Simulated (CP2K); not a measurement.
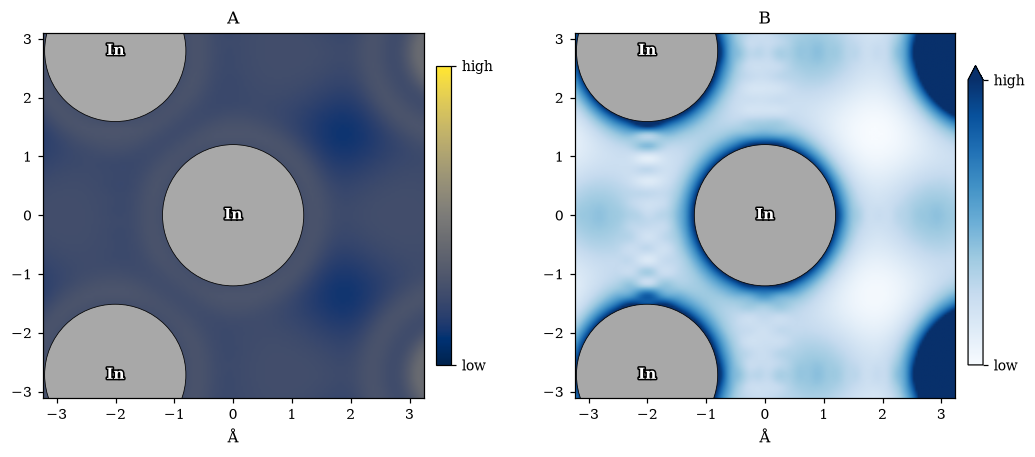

In: 2 fields on the (010) plane of the standardised cell, with unlabelled colour scales. Grey discs cover the atomic cores.

Space group P-1; a structure from a database of computed crystals, not necessarily the ambient phase; changed on purpose from its base cell (atoms moved at random by about 0.05 A).

All numbers below come from CP2K 2026.2, Kohn-Sham DFT of a periodic cell, PBE, GTH-PBE with UZH-TZVP basis.

```
CELL_PARAMETERS angstrom
5.00323 -2.88861 0.00000
1.66774 2.88861 0.00000
0.00000 0.00000 5.50914
ATOMIC_POSITIONS crystal
In 0.17216 0.00000 0.74639
In 0.67216 0.50000 0.74639
In 0.32518 0.49734 0.25361
In 0.82518 0.99734 0.25361
```

> Match the panels to the quantities (electron localisation function and valence pseudo-density).

Panel A: electron localisation function. Panel B: valence pseudo-density. From the grid: In–In (3.37 Å): the density is about 0.12 e/Å³ at the midpoint; the ELF is about 0.25 at the midpoint (no shared electron pair shows on this line). In–In (3.44 Å): ρ is about 0.11 e/Å³ halfway; the ELF is about 0.25 at the midpoint: no shared electron pair shows on this line.

Timing: the PBE single point behind this (2 atoms in its input) needed 2.4 min (wall time) on one thread of Arm Neoverse V1. The command was `OMP_NUM_THREADS=1 cp2k.psmp -i in_scf.inp -o in_scf.out`. The host was shared with other jobs.
